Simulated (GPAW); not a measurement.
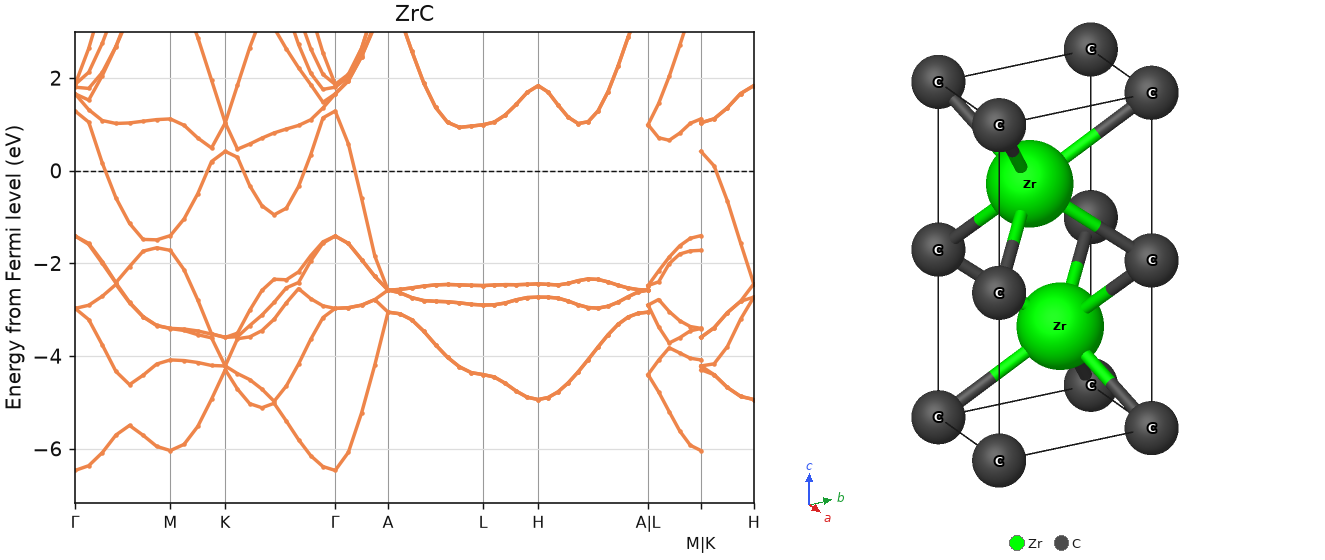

Band structure of NiAs-type ZrC, space group P6_3/mmc, 4 atoms in the cell (a = 3.391 Å, c = 5.290 Å (hexagonal axes)), beside the structure. Computed with GPAW 26.7.0: PBEsol, Zr d U = 6 eV, PAW data sets generated in the run's folder for this functional, no spin polarisation, no spin-orbit coupling, 7×7×4 k mesh, 800 eV cutoff, Fermi-Dirac smearing of 0.05 eV. Energies are counted from the Fermi level.

A metal: 1 band crosses the Fermi level along this path. Bands cross the Fermi level on Γ–M, M–K, K–Γ, Γ–A and K–H, and not on A–L, L–H, H–A and L–M. At H the nearest levels lie 2.44 eV below and 1.84 eV above the Fermi level.

U without spin polarisation on a metal has little footing. The U is typed as a test and isn't derived for this compound. The k mesh is thin for a metal, so its Fermi level is uncertain. The cell is at 8 GPa in this functional. The usual form of ZrC is rocksalt. Bands are joined in order of energy, so crossings between the computed points show as kinks or gaps.

Cost: the PBEsol+U band structure behind this (4 atoms in its input) took 1.9 min on one thread of Arm Neoverse V2. The host was shared with other jobs.
